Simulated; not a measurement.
Cell and atoms:

```
Al
1.0
     3.23502    0.00000    0.00000
     0.00000    3.23502    0.00000
     0.00000    0.00000    3.23502
Al
2
Cartesian
  0.0000 0.0000 0.0000
  1.6175 1.6175 1.6175
```

### Describe what this structure looks like.

The element is aluminium. The atoms follow space group Im-3m (No. 229); the Bravais lattice is body-centred cubic. It belongs to the family called body-centred cubic (W type). The cell holds two atoms. Around each Al lie eight Al in a cubic arrangement at 2.80 Å. The bonds build a three-dimensional framework.

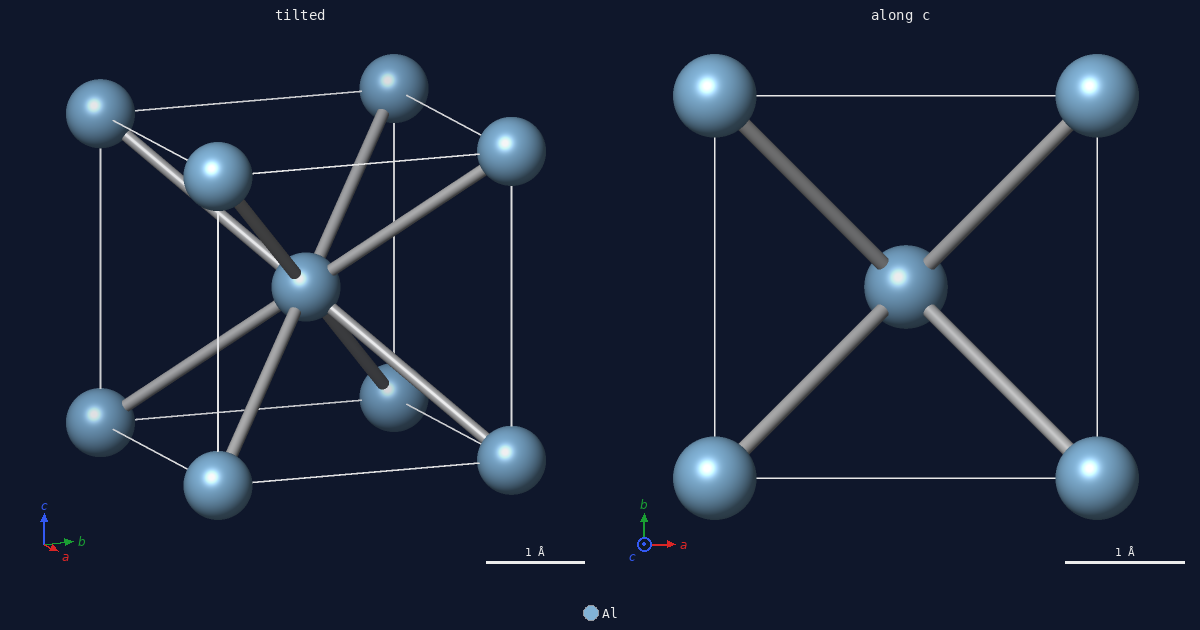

The crystal in a ball-and-stick representation, seen slightly off an axis and along the c axis. One conventional unit cell is framed, with atoms on its boundary repeated. Colours: aluminium light blue.

Starting structure: a structure listed in the Materials Project. Earlier steps of the study may have refined or changed the cell and positions. It went into a calculation with the program.

The PBE single point behind this (8 atoms in its input) took 18 s on one thread of Intel Xeon Platinum 8259CL (Skylake/Cascade Lake), with a peak memory of 0.54 GiB. The host was shared, so the time is rough. The program was a development build.
